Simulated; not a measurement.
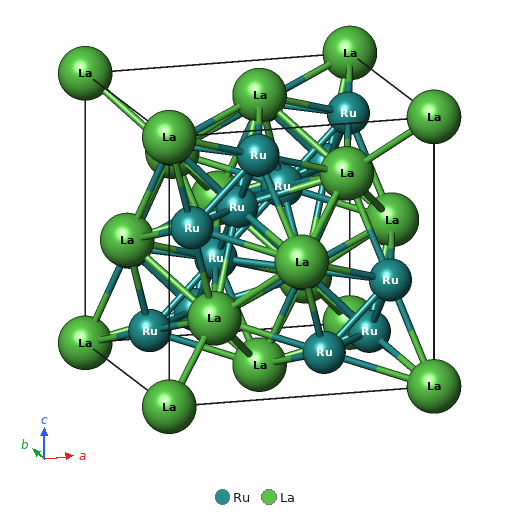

This ball-and-stick model is shown slightly off an axis. Thin lines show the conventional unit cell, with boundary atoms drawn in all their periodic places.

Edges and angles: a = 7.716 Å, b = 7.716 Å, c = 7.716 Å, α = 90.00°, β = 90.00°, γ = 90.00°.

Counted as bonded: La–La up to 3.66 Å, La–Ru up to 3.58 Å, Ru–Ru up to 3.06 Å (cut-off distances).

The composition is LaRu2.

> Identify the Bravais lattice.

Face-centred cubic.

> Identify the structure type.

Cubic Laves phase (C15, MgCu₂ type).

> What surrounds each Ru atom?

Six Ru and six La (about 2.7 Å to Ru, 3.2 Å to La).

The geometry is that of a structure as deposited in the Crystallography Open Database, scaled to 100.5 % of the listed volume, without relaxation. It was run through an electronic-structure code as a DFT input.

Run time: the run behind this (6 atoms in its input) took 45 s of wall time on one thread (processor not recorded). The program was a development build.
